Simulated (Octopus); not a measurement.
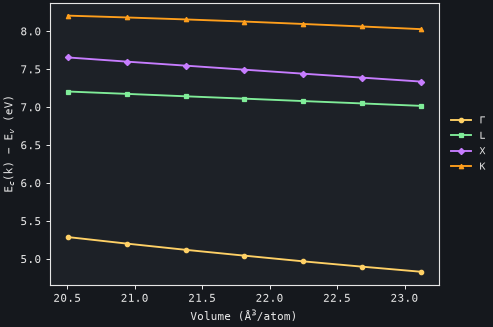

Lowest conduction level at each named k point, counted from the valence-band top at Γ.

System: rocksalt NaCl, space group Fm-3m (No. 225), 2 atoms in the primitive cell. The cell is scaled uniformly. Method: PBEsol, pseudodojo_pbesol (PseudoDojo 0.4, PBEsol), no spin polarisation, no spin-orbit coupling, 8×8×8 k mesh, Fermi-Dirac smearing of 0.05 eV (Octopus 16.4).

> How does each level move from 20.50 Å³/atom to 23.12 Å³/atom?

Γ falls by 0.46 eV, L falls by 0.18 eV, X falls by 0.32 eV and K falls by 0.17 eV.

> What are the deformation potentials dE/d ln V?

Straight lines against ln V have slopes of −3.8 eV at Γ, −1.6 eV at L, −2.6 eV at X and −1.5 eV at K.

> Which of these conduction levels is lowest, and does that change?

The lowest is the one at Γ, over the whole range, so among these points the gap stays direct.

The values:
```csv
volume,Γ (eV),L (eV),X (eV),K (eV)
20.50 Å³/atom,5.29,7.20,7.65,8.20
20.94 Å³/atom,5.20,7.17,7.60,8.18
21.38 Å³/atom,5.12,7.14,7.54,8.15
21.81 Å³/atom,5.04,7.11,7.49,8.13
22.25 Å³/atom,4.97,7.08,7.44,8.09
22.69 Å³/atom,4.90,7.05,7.39,8.06
23.12 Å³/atom,4.83,7.02,7.33,8.03
```

LDA, GGA and most meta-GGA functionals understate gaps. The cell is a database's computed one.

Cost: 7 timed runs behind this (PBEsol equation of state; inputs of 2 atoms) took 4.7 to 5.7 min of wall time each (median 5 min), on one thread of Arm Neoverse V2. Launch command: `OMP_NUM_THREADS=1 octopus > out.log`. The hosts were shared, so the times are rough.
